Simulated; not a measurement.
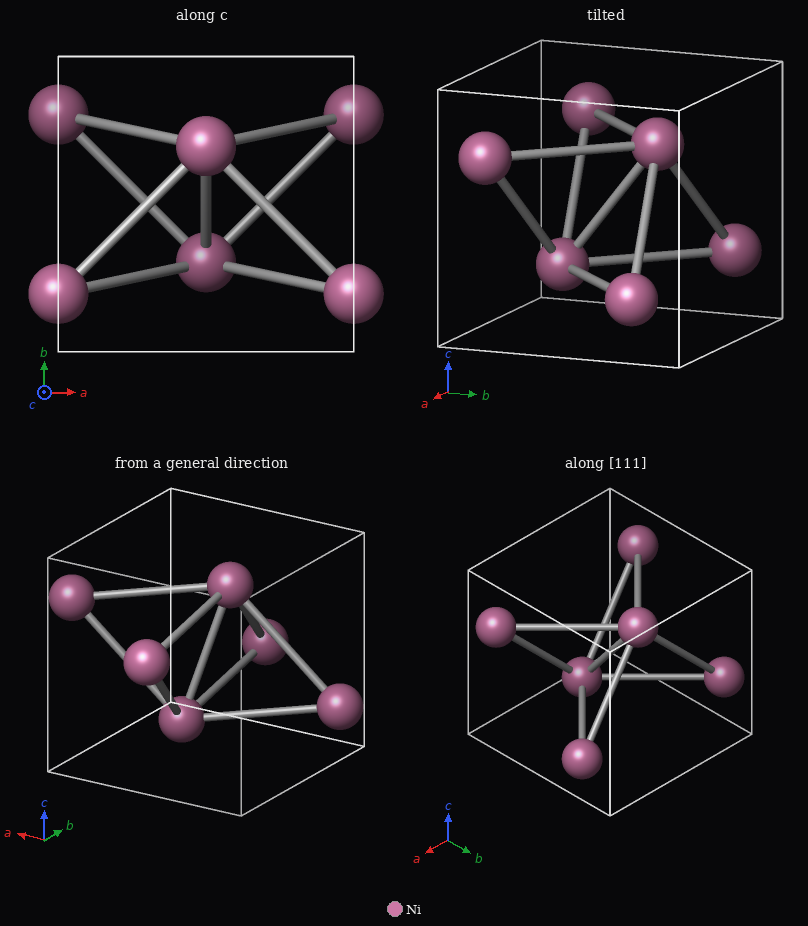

Ball-and-stick representation of a periodic structure, projected along the c axis, slightly off an axis, from a general direction and along [111]. One conventional unit cell is framed, with atoms on its boundary repeated.

The lattice constants are a = 3.52 Å, b = 3.52 Å, c = 3.52 Å, α = 90.00°, β = 90.00°, γ = 90.00°.

Contacts drawn as bonds: Ni–Ni up to 2.52 Å (cut-off distances).

Question: Count the atoms in the cell.

Answer: 4 (nickel), counting shared atoms by their share.

Question: What are the crystal system and the lattice centring?

Answer: Base-centred orthorhombic.

Question: Determine the space group.

Answer: Cmcm (No. 63), with Ni on 4c.

Its origin is a structure as deposited in the Crystallography Open Database. The cell was then strained or its atoms displaced on purpose. A calculation with the program used it as input.

At this level of theory the run's own cell isn't at rest (compressed, at 8 GPa and force components up to 1.9 eV/Å), so its distances can differ from those at equilibrium, the more so the softer the solid.

Cost: the PBE single point behind this (2 atoms in its input) took 61 s on 2 threads of Intel Xeon at 2.7 GHz, with a peak memory of 1.4 GiB. Command: `dft run input.yaml --threads 2 --pin off --max-ram 5120MiB --backend cpu --events-out ev --progress --plain --runs-dir out`. The host was shared with other jobs. The program was a development build.
